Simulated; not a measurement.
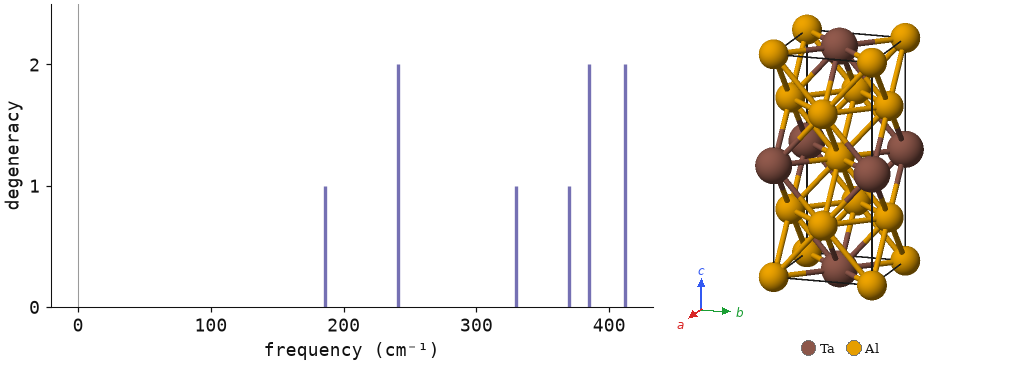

The picture above shows the zone-centre optical phonon frequencies (the three acoustic modes are left out) for TaAl₃, space group I4/mmm (No. 139). The conventional cell is drawn beside the plot.

The given structure:
```
CELL_PARAMETERS angstrom
-1.85896 1.85896 4.12214
1.85896 -1.85896 4.12214
1.85896 1.85896 -4.12214
ATOMIC_POSITIONS crystal
Ta 0.50000 0.50000 0.00000
Al 0.00000 0.00000 0.00000
Al 0.75000 0.25000 0.50000
Al 0.25000 0.75000 0.50000
```

How it was computed, with an electronic-structure code: harmonic phonon frequencies at the zone centre with atoms at rest in the given cell, without the long-range term of polar modes, the three translations left out, imaginary frequencies are negative; plane waves with PAW datasets, Γ-centred k mesh. Level: PBEsol, no spin polarisation.

```tsv
setting	value
wave cutoff	420 eV
k mesh	16×16×16
occupations	Fermi–Dirac
smearing width	0.15 eV
pressure	15 GPa
phonon method	linear response
```

This calculation gives: highest mode 412.0 cm⁻¹ and lowest optical mode 185.7 cm⁻¹.

Now the cell is expanded by 7.3 % in volume, to 15.29 Å³/atom. Predict the effect.

The highest mode falls from 412.0 to 370.9 cm⁻¹ (−10 %) and the lowest optical mode falls from 185.7 to 168.5 cm⁻¹ (−9.3 %). The shift of the highest mode amounts to a Grüneisen parameter of 1.49.

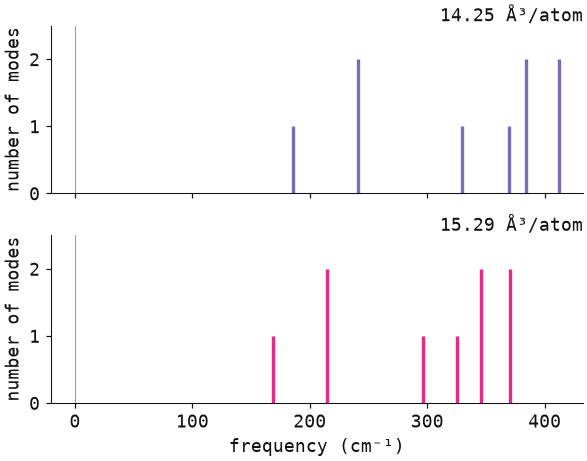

The two results together.

For both, limits of the calculation: metal sensitive to the k mesh.

Cost: two timed runs behind this (PBEsol phonon) took 7 min of wall time each, on one thread of Arm Neoverse V1. Launch command: `dft run input.yaml --threads 1 --pin off --max-ram 3072MiB --backend cpu --events-out ev --progress --plain --runs-dir out`. The hosts were shared with other jobs. The program was a development build.
